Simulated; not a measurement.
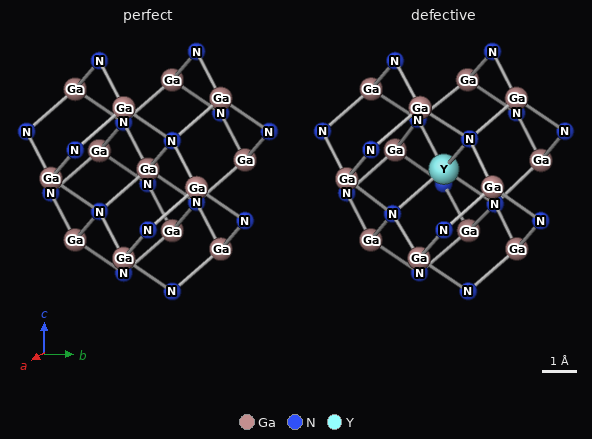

Left: perfect GaN. Right: the same region with one point defect, after relaxing the atoms in a supercell of 16 sites. A ball-and-stick model of the atoms within 3.8 Å of one point, seen slightly off an axis.

Computed with an electronic-structure code, DFT PBE, scalar-relativistic, plane waves, PAW. Settings: plane-wave cutoff 420 eV; k-point mesh 1 × 1 × 1; occupations gaussian; smearing width 0.01 eV; no spin polarisation. The cell is small and the k-mesh coarse, so the numbers are rough. The axes drawn are those of the host's conventional cell.

> Which defect is it?

A gallium atom is replaced by yttrium.

The charge state of the cell is 0.

> How does the lattice respond?

In the host the Ga atom has 4 N at 1.97 Å; the Y atom ends with 4 N at 2.08 Å. Of the host's atoms, a nitrogen atom moves furthest from its site, by 0.11 Å. Relaxing the atoms from the host's sites lowers the energy by 0.73 eV. At a tolerance of 0.02 Å the relaxed supercell has space group F-43m.

Wall time of the runs with 16 atoms in the input, where recorded: PBE single point, 1.3 s; PBE relaxation, 3.2 s. They ran on 4 threads of AMD EPYC 7B13 (Zen 3). The times give a sense of scale, and aren't a controlled comparison. The machines were shared, so the times are rough. The program was a development build.
